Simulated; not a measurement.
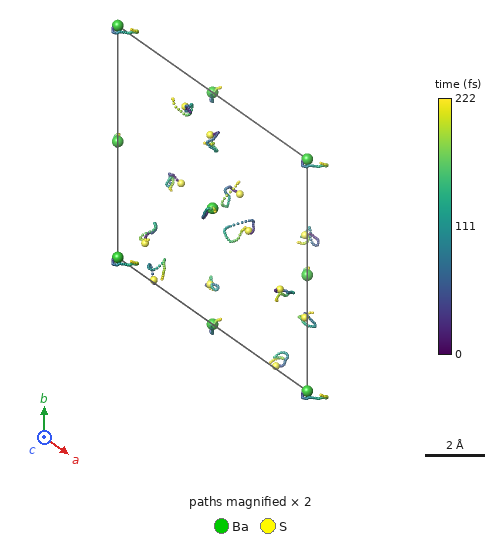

A Born-Oppenheimer molecular dynamics run of a 16-atom cell of BaS$_{3}$ (set up in P-42_1m), 222 fs long. Dots mark each atom's position at evenly spaced times, coloured by time; spheres stand at the starting positions. The excursions are magnified 2 times. Seen along the c axis in the simulation cell.

Theory: DFT PBEsol, scalar-relativistic, plane waves, PAW. Settings: plane-wave cutoff 420 eV; k-point mesh 2 × 2 × 2; Fermi-Dirac smearing 0.0689 eV; volume 1.02 times that of the reference cell; Langevin thermostat (NVT); set temperature 800 K; time step 6 fs; friction 0.02 per fs.

Describe the motion.

Root-mean-square distances from the starting positions over the second half, with the common drift of all atoms taken out: Ba 0.26 Å, S 0.24 Å. That is small against the typical shortest distance between atoms in the first frame, about 2.1 Å: the atoms vibrate about their sites and the arrangement holds. The time step of 6 fs is long for the fastest vibrations here (lightest element sulfur).

Cost: the PBEsol dynamics run behind this (16 atoms in its input) took 2.6 min of wall time on 4 threads (processor not recorded). Command: `dft run input.yaml --threads 4 --pin off --max-ram 5120MiB --backend cpu --events-out ev --progress --plain --runs-dir out`. The program was a development build.
